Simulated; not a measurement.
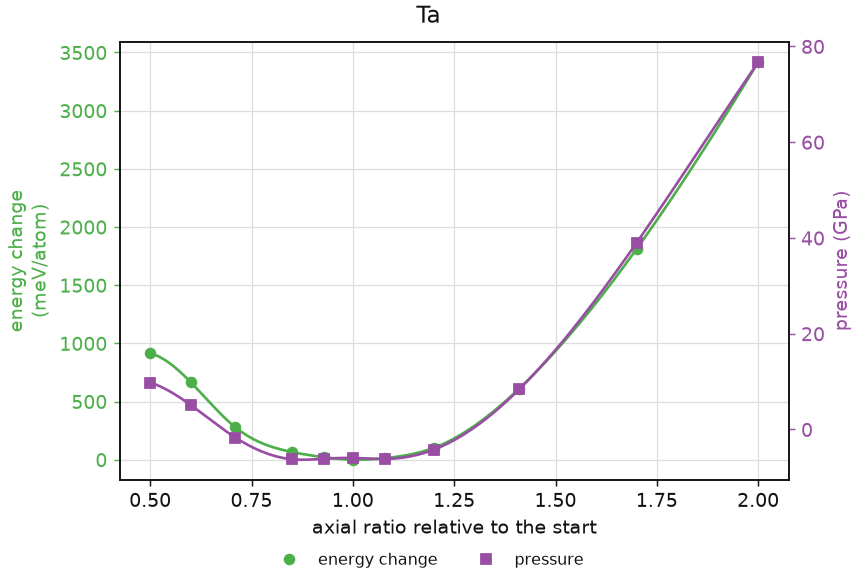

The plot gives the computed energy change and pressure against relative axial ratio for Ta, space group Fm-3m (No. 225).

Starting cell:
```xyz
1
Lattice="0.0000 2.1100 2.1100 2.1100 0.0000 2.1100 2.1100 2.1100 0.0000" Properties=species:S:1:pos:R:3 pbc="T T T"
Ta    0.0000    0.0000    0.0000
```

Computed with an electronic-structure code: deformation of a crystal at fixed volume, lengths along the axis scaled against those across it, fractional coordinates fixed, by plane-wave density functional theory with PAW datasets, free energies less that of the undisturbed cell, pressure positive in compression; scalar-relativistic. Level: PBEsol, no spin polarisation.

```json
{"setting": "wave cutoff", "value": "420 eV"}
{"setting": "k mesh", "value": "22×22×22"}
{"setting": "occupations", "value": "Gaussian"}
{"setting": "smearing width", "value": "0.15 eV"}
{"setting": "k shift", "value": "(0, 0, 0) (mesh steps)"}
{"setting": "start", "value": "as given"}
{"setting": "path", "value": "trigonal"}
{"setting": "axis direction", "value": "(0.5774, 0.5774, 0.5774) (Cartesian unit vector)"}
```

At which relative axial ratio is the energy change least?

Answer. The lowest computed point is at relative axial ratio 1.00 (0 meV/atom).

What does the pressure do across the range?

Answer. It goes from 9.8 GPa at relative axial ratio 0.50 to 76.7 GPa at 2.00, not monotonically, with a low of −6.2 GPa at 0.85, and changes sign near 0.68 and 1.27.

Caveats: atoms far too close at some points of the scan; reference crystal is not relaxed.

Cost: 11 of the runs behind this (PBEsol single point) took 4.2 to 18 s of wall time each (median 12 s), on one thread of Arm Neoverse V1. Launch command: `dft run input.yaml --threads 1 --pin off --max-ram 2560MiB --backend cpu --events-out ev --progress --plain --runs-dir out`. The hosts were shared with other jobs. The program was a development build.
